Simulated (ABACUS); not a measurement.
## Ti$_{2}$O: single-point calculation at one volume of an equation of state (part 2 of 2)

Continued. System: Ti$_{2}$O (P-3m1, 3 atoms in the cell). Method: Kohn-Sham DFT of a periodic cell, PBE, PseudoDojo NC SR 0.4.1 PBE standard, no spin polarisation (ABACUS 3.10.1); cutoff 1360.57 eV, 10×10×6 k-mesh, fermi-dirac of 0.05 eV. The structure derives from an entry of the Crystallography Open Database. It belongs to a series of runs on one base structure; here: volume scaled by 1.04.

What the program printed, continued:
```
----------------------------------------------------------

 LCAO ALGORITHM --------------- ION=   1  ELEC=   5--------------------------------

 Density error is 0.00217617249663
----------------------------------------------------------
     Energy           Rydberg                 eV
----------------------------------------------------------
 E_KohnSham     -270.7211889221      -3683.3507386751
 E_Harris       -270.7185824511      -3683.3152758177
 E_Fermi        1.1355041253         15.4493262060
----------------------------------------------------------

 LCAO ALGORITHM --------------- ION=   1  ELEC=   6--------------------------------

 Density error is 0.00015993159438
----------------------------------------------------------
     Energy           Rydberg                 eV
----------------------------------------------------------
 E_KohnSham     -270.7213055655      -3683.3523256897
 E_Harris       -270.7190180298      -3683.3212021707
 E_Fermi        1.1366768574         15.4652820453
----------------------------------------------------------

 LCAO ALGORITHM --------------- ION=   1  ELEC=   7--------------------------------

 Density error is 3.85783574386e-05
----------------------------------------------------------
     Energy           Rydberg                 eV
----------------------------------------------------------
 E_KohnSham     -270.7213058515      -3683.3523295816
 E_Harris       -270.7203053841      -3683.3387175241
 E_Fermi        1.1367666428         15.4665036381
----------------------------------------------------------

 LCAO ALGORITHM --------------- ION=   1  ELEC=   8--------------------------------

 Density error is 3.05801269397e-05
----------------------------------------------------------
     Energy           Rydberg                 eV
----------------------------------------------------------
 E_KohnSham     -270.7213058495      -3683.3523295539
 E_Harris       -270.7216641112      -3683.3572039551
 E_Fermi        1.1368164084         15.4671807341
----------------------------------------------------------

 LCAO ALGORITHM --------------- ION=   1  ELEC=   9--------------------------------

 Density error is 1.1755009289e-06
----------------------------------------------------------
     Energy           Rydberg                 eV
----------------------------------------------------------
 E_KohnSham     -270.7213058700      -3683.3523298324
 E_Harris       -270.7213479548      -3683.3529024256
 E_Fermi        1.1367960022         15.4669030940
----------------------------------------------------------

 LCAO ALGORITHM --------------- ION=   1  ELEC=  10--------------------------------

 Density error is 4.03718175975e-07
----------------------------------------------------------
     Energy           Rydberg                 eV
----------------------------------------------------------
 E_KohnSham     -270.7213058700      -3683.3523298329
 E_Harris       -270.7213109482      -3683.3523989254
 E_Fermi        1.1367958221         15.4669006428
----------------------------------------------------------

 LCAO ALGORITHM --------------- ION=   1  ELEC=  11--------------------------------

 Density error is 1.03039491718e-08
----------------------------------------------------------
     Energy           Rydberg                 eV
----------------------------------------------------------
 E_KohnSham     -270.7213058701      -3683.3523298347
 E_KS(sigma->0) -270.7210369267      -3683.3486706720
 E_Harris       -270.7213057046      -3683.3523275828
 E_band         -18.7645513776       -255.3048191490
 E_one_elec     -71.0932064007       -967.2726961392
 E_Hartree      50.4480684511        686.3811840290
 E_xc           -43.4445235524       -591.0930672085
 E_Ewald        -206.6311064813      -2811.3604321905
 E_entropy(-TS) -0.0005378868        -0.0073183254
 E_descf        0.0000000000         0.0000000000
 E_exx          0.0000000000         0.0000000000
 E_Fermi        1.1367955519         15.4668969663
----------------------------------------------------------

 charge density convergence is achieved
 final etot is -3683.3523298 eV
 EFERMI = 15.466896966 eV

 STATE ENERGY(eV) AND OCCUPATIONS    NSPIN == 1
 1/72 kpoint (Cartesian) = 0.0000 0.0000 0.0000 (1021 pws)
       1       -41.7512     0.00333333
       2       -41.5957     0.00333333
       3       -18.4278     0.00333333
       4       -17.7493     0.00333333
       5       -17.7493     0.00333333
       6       -17.6509     0.00333333
       7       -17.6362     0.00333333
       8       -17.6362     0.00333333
       9       -5.37255     0.00333333
      10        8.06574     0.00333333
      11        9.86702     0.00333333
      12        9.86702     0.00333333
      13        11.7079     0.00333333
      14        15.0246     0.00333285
      15        15.8324    2.22925e-06
      16        15.9052    5.19773e-07
      17        15.9052    5.19773e-07
      18        16.3674    5.02289e-11
      19        16.3674    5.02289e-11

 2/72 kpoint (Cartesian) = -0.033809 0.019519 0.0000 (1029 pws)
       1       -41.7412      0.0200000
       2       -41.5924      0.0200000
       3       -18.4013      0.0200000
       4       -17.8091      0.0200000
       5       -17.7656      0.0200000
       6       -17.6871      0.0200000
       7       -17.6443      0.0200000
       8       -17.6405      0.0200000
       9       -5.32237      0.0200000
      10        8.16535      0.0200000
      11        9.45570      0.0200000
      12        9.82327      0.0200000
      13        12.0609      0.0200000
      14        14.5740      0.0200000
      15        15.7665    4.98832e-05
      16        15.9599    1.04358e-06
      17        16.1847    1.16587e-08
      18        16.3823    2.23757e-10
      19        16.5244    1.30411e-11

 3/72 kpoint (Cartesian) = -0.067617 0.039039 0.0000 (1031 pws)
       1       -41.7140      0.0200000
       2       -41.5847      0.0200000
       3       -18.3290      0.0200000
       4       -17.9446      0.0200000
       5       -17.8110      0.0200000
       6       -17.8057      0.0200000
       7       -17.6563      0.0200000
       8       -17.6540      0.0200000
       9       -5.19547      0.0200000
      10        8.39311      0.0200000
      11        8.71075      0.0200000
      12        9.70157      0.0200000
      13        12.6657      0.0200000
      14        14.0884      0.0200000
      15        15.2228      0.0198495
      16        16.1008    6.23873e-08
      17        16.5004    2.11074e-11
      18        16.7723    9.17219e-14
      19        16.9793    1.46072e-15

 4/72 kpoint (Cartesian) = -0.10143 0.058558 0.0000 (1027 pws)
       1       -41.6778      0.0200000
       2       -41.5776      0.0200000
       3       -18.2369      0.0200000
       4       -18.1064      0.0200000
       5       -17.9397      0.0200000
       6       -17.8523      0.0200000
       7       -17.6972      0.0200000
       8       -17.6733      0.0200000
       9       -5.04754      0.0200000
      10        8.03226      0.0200000
      11        8.60808      0.0200000
      12        9.54212      0.0200000
      13        12.9888      0.0200000
      14        13.9466      0.0200000
      15        14.8694      0.0199999
      16        16.4309    8.46230e-11
      17        16.6578    9.05859e-13
      18        17.3908    3.89218e-19
      19        17.4119    2.55324e-19

 5/72 kpoint (Cartesian) = -0.13523 0.078078 0.0000 (1019 pws)
       1       -41.6440      0.0200000
       2       -41.5762      0.0200000
       3       -18.2388      0.0200000
       4       -18.1869      0.0200000
       5       -17.9826      0.0200000
       6       -17.8884      0.0200000
       7       -17.7601      0.0200000
       8       -17.6902      0.0200000
       9       -4.93397      0.0200000
      10        7.58770      0.0200000
      11        8.71067      0.0200000
      12        9.40971      0.0200000
      13        12.8739      0.0200000
      14        14.0514      0.0200000
      15        14.8688      0.0199999
      16        16.6749    6.43603e-13
      17        16.8426    2.24798e-14
      18        18.0320    1.04961e-24
      19        18.0321    1.04741e-24

 6/72 kpoint (Cartesian) = 0.16904 0.29279 0.0000 (977 pws)
       1       -41.6285      0.0100000
       2       -41.5782      0.0100000
       3       -18.2885      0.0100000
       4       -18.1930      0.0100000
       5       -17.9519      0.0100000
       6       -17.9019      0.0100000
       7       -17.8056      0.0100000
       8       -17.6969      0.0100000
       9       -4.89222      0.0100000
      10        7.43408      0.0100000
      11        8.73455      0.0100000
      12        9.35763      0.0100000
      13        12.7783      0.0100000
      14        14.0886      0.0100000
      15        14.9294     0.00999979
      16        16.6680    3.69155e-13
      17        17.0483    1.83610e-16
      18        18.2676    4.71354e-27
      19        18.3821    4.77476e-28

[... levels at 66 further k points ...]

 correction force for each atom along direction 1 is 3.19215e-14
 correction force for each atom along direction 2 is -2.42551e-14
 correction force for each atom along direction 3 is -4.44681e-15
------------------------------------------------------------------------------------------
 TOTAL-FORCE (eV/Angstrom)
------------------------------------------------------------------------------------------
                       Ti1         0.0000000000         0.0000000000         1.1148580350
                       Ti2         0.0000000000         0.0000000000        -1.1148580350
                        O1         0.0000000000         0.0000000000         0.0000000000
------------------------------------------------------------------------------------------

----------------------------------------------------------------
 TOTAL-STRESS (KBAR)
----------------------------------------------------------------
        22.3172806175         0.0000000004         0.0000000000
         0.0000000004        22.3172806166         0.0000000000
         0.0000000000         0.0000000000        75.0354628758
----------------------------------------------------------------
 TOTAL-PRESSURE: 39.890008 KBAR

 --------------------------------------------
 !FINAL_ETOT_IS -3683.3523298346840420 eV
 --------------------------------------------
```

Standard output:
```
ABACUS v3.10.1

               Atomic-orbital Based Ab-initio Computation at UStc

%%%%%%%%%%%%%%%%%%%%%%%%%%%%%%%%%%%%%%%%%%%%%%%%%%%%%%%%%%%%%%%%%%%%%%%%%%%%%%%%%%%%%%%%%%%%%%%%%%%%%%%%%
 Warning: the number of valence electrons in pseudopotential > 4 for Ti: [Ar] 3d2 4s2
 Pseudopotentials with additional electrons can yield (more) accurate outcomes, but may be less efficient.
 If you're confident that your chosen pseudopotential is appropriate, you can safely ignore this warning.
%%%%%%%%%%%%%%%%%%%%%%%%%%%%%%%%%%%%%%%%%%%%%%%%%%%%%%%%%%%%%%%%%%%%%%%%%%%%%%%%%%%%%%%%%%%%%%%%%%%%%%%%%

 UNIFORM GRID DIM        : 36 * 36 * 60
 UNIFORM GRID DIM(BIG)   : 9 * 9 * 20
 ---------------------------------------------------------
 Self-consistent calculations for electrons
 ---------------------------------------------------------
 SPIN    KPOINTS         PROCESSORS  THREADS     NBASE
 1       72              4           4           65
 ---------------------------------------------------------
 Use Systematically Improvable Atomic bases
 ---------------------------------------------------------
 ELEMENT ORBITALS        NBASE       NATOM       XC
 Ti      3s2p2d1f-7au    26          2
 O       2s2p1d-6au      13          1
 ---------------------------------------------------------
 Initial plane wave basis and FFT box
 ---------------------------------------------------------
 -------------------------------------------
 SELF-CONSISTENT :
 -------------------------------------------
 START CHARGE      : atomic
 ITER       ETOT/eV          EDIFF/eV         DRHO
 GE1     -3.68132115e+03   0.00000000e+00   8.9313e-02
 GE2     -3.68166780e+03  -3.46653476e-01   6.0123e-02
 GE3     -3.68329239e+03  -1.62458990e+00   1.6162e-02
 GE4     -3.68335219e+03  -5.97998549e-02   5.7436e-03
 GE5     -3.68335074e+03   1.45248769e-03   2.1762e-03
 GE6     -3.68335233e+03  -1.58701460e-03   1.5993e-04
 GE7     -3.68335233e+03  -3.89186752e-06   3.8578e-05
 GE8     -3.68335233e+03   2.76550366e-08   3.0580e-05
 GE9     -3.68335233e+03  -2.78487719e-07   1.1755e-06
 GE10    -3.68335233e+03  -4.77957733e-10   4.0372e-07
 GE11    -3.68335233e+03  -1.79659517e-09   1.0304e-08
----------------------------------------------------------------
 TOTAL-STRESS (KBAR)
----------------------------------------------------------------
        22.3172806175         0.0000000004         0.0000000000
         0.0000000004        22.3172806166         0.0000000000
         0.0000000000         0.0000000000        75.0354628758
----------------------------------------------------------------
 TOTAL-PRESSURE: 39.890008 KBAR
```

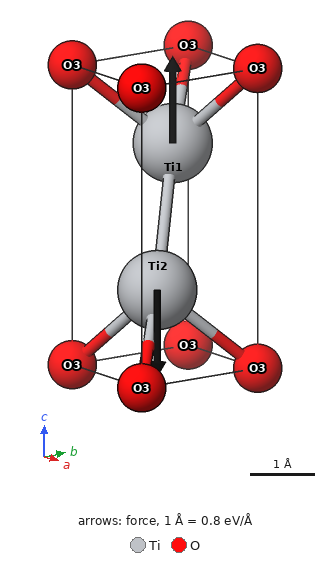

Fig. 1: Forces on the atoms as black arrows (ball-and-stick view of the cell of the calculation, seen slightly off an axis; atoms are numbered from 1 in the order of the input). The largest act on Ti1, Ti2 (1.11 eV/Å). The geometry is not a stationary point of this energy.

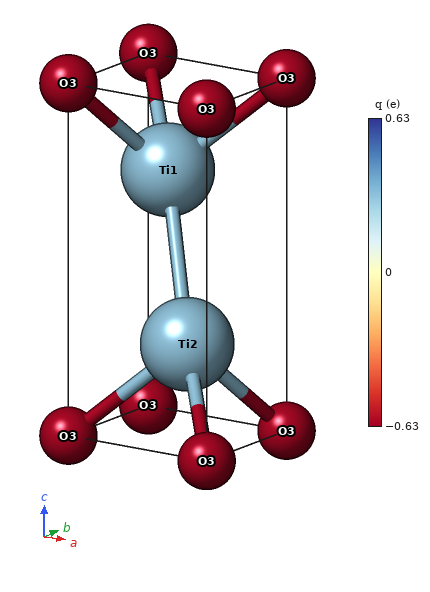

Fig. 2: Mulliken charges, as the colour of each atom (ball-and-stick view of the cell of the calculation, seen slightly off an axis; atoms are numbered from 1 in the order of the input). By element: Ti +0.30 and O −0.60 e.

The run was set up as follows.

Input:
```
INPUT_PARAMETERS
suffix              Ti2O
calculation         scf
basis_type          lcao
pseudo_dir          ./
orbital_dir         ./
symmetry            1
dft_functional      pbe
ecutwfc             100
pseudo_rcut         10
nspin               1
nbands              19
ks_solver           genelpa
smearing_method     fd
smearing_sigma      0.00367493
scf_thr             1e-07
scf_nmax            100
mixing_type         broyden
mixing_beta         0.7
cal_force           1
cal_stress          1
out_mul             1
```

File STRU:
```
ATOMIC_SPECIES
Ti 47.8670 Ti.upf
O 15.9990 O.upf

NUMERICAL_ORBITAL
Ti_confined-atom_7au_3s2p2d1f.orb
O_confined-atom_6au_2s2p1d.orb

LATTICE_CONSTANT
1.8897261246

LATTICE_VECTORS
2.9578175635 0.0000000000 0.0000000000
-1.4789087818 2.5615451498 0.0000000000
0.0000000000 0.0000000000 4.7750202702

ATOMIC_POSITIONS
Direct

Ti
0.0
2
0.3333333333 0.6666666667 0.7212600000 1 1 1
0.6666666667 0.3333333333 0.2787400000 1 1 1

O
0.0
1
0.0000000000 0.0000000000 0.0000000000 1 1 1
```

File KPT:
```
K_POINTS
0
Gamma
10 10 6 0 0 0
```

Run as:
```bash
OMP_NUM_THREADS=1 mpirun -np 4 abacus > log
```

Summary:

```json
{"quantity": "outcome", "value": "converged"}
{"quantity": "space group (tolerance 0.01 Å)", "value": "P-3m1 (164)"}
{"quantity": "electrons treated", "value": "30"}
{"quantity": "free energy", "value": "−3683.3523 eV"}
{"quantity": "Fermi energy", "value": "15.467 eV"}
{"quantity": "gap on the k-point mesh", "value": "none (metallic)"}
{"quantity": "pressure", "value": "3.99 GPa"}
{"quantity": "largest force (length of the vector)", "value": "1.115 eV/Å"}
{"quantity": "hardware", "value": "4 threads of AMD EPYC (Zen 3), 24 GiB of memory available, shared host"}
```

Notes:

Points of doubt noted for this run: home made orbitals.
